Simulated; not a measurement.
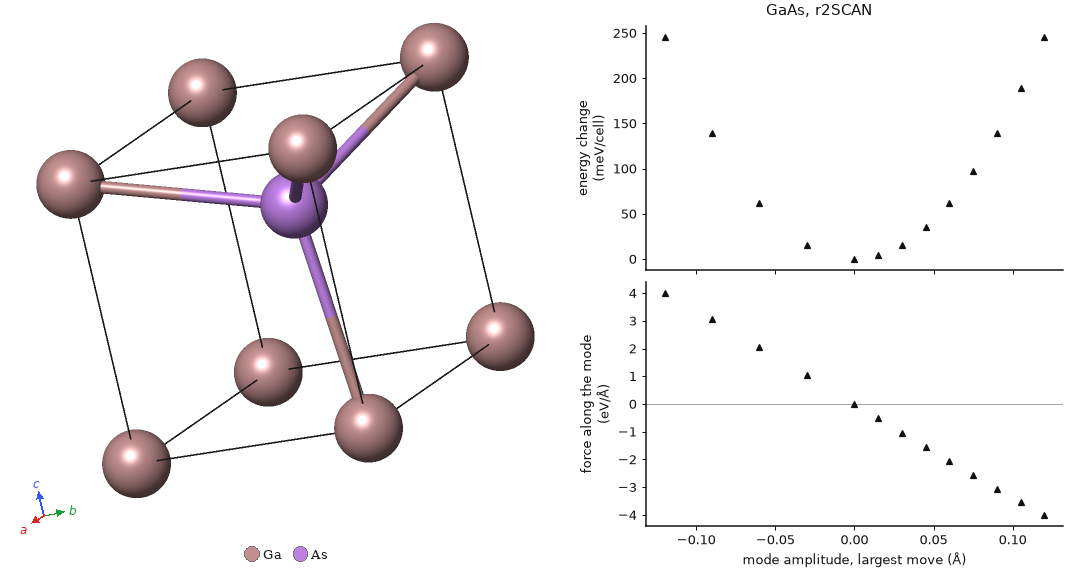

The figure shows the energy change and force along the mode against mode amplitude for GaAs, space group F-43m (No. 216). The cell is drawn beside the plot.

Cell as given: a = 4.007 Å, b = 4.007 Å, c = 4.007 Å, α = 60.00°, β = 60.00°, γ = 60.00°; 2 atoms.

How it was computed, with an electronic-structure code: a normal mode of the cell frozen into a crystal at growing amplitude, by plane-wave density functional theory with PAW datasets, free energies less that of the undisturbed cell; scalar-relativistic. Level: r2SCAN, no spin polarisation.

```csv
setting,value
wave cutoff,500 eV
k mesh,8×8×8
occupations,Gaussian
smearing width,0.05 eV
k shift,"(0, 0, 0) (mesh steps)"
start,relaxed
```

The points at mode amplitude −0.09, −0.03, 0.06 and 0.12 follow from computed ones by symmetry.

Give the values behind the plot as a table.

| mode amplitude, largest move (Å) | energy change (meV/cell) | force along the mode (eV/Å) |
| --- | --- | --- |
| −0.120 | 245.4 | 4.00 |
| −0.090 | 139.4 | 3.06 |
| −0.060 | 62.4 | 2.07 |
| −0.030 | 15.7 | 1.04 |
| 0.000 | 0.0 | 0.00 |
| 0.015 | 3.9 | −0.52 |
| 0.030 | 15.7 | −1.04 |
| 0.045 | 35.2 | −1.56 |
| 0.060 | 62.4 | −2.07 |
| 0.075 | 97.2 | −2.57 |
| 0.090 | 139.4 | −3.06 |
| 0.105 | 188.9 | −3.54 |
| 0.120 | 245.4 | −4.00 |

Cost: 9 of the runs behind this (r2SCAN single point; inputs of 2 atoms) took 5.6 to 11 s of wall time each (median 9.1 s), on 1 to 2 threads of Arm Neoverse V1. Launch command of the longest: `dft run input.yaml --threads 2 --pin off --max-ram 5120MiB --backend cpu --events-out ev --progress --plain --runs-dir out`. The hosts were shared with other jobs. The program was a development build.
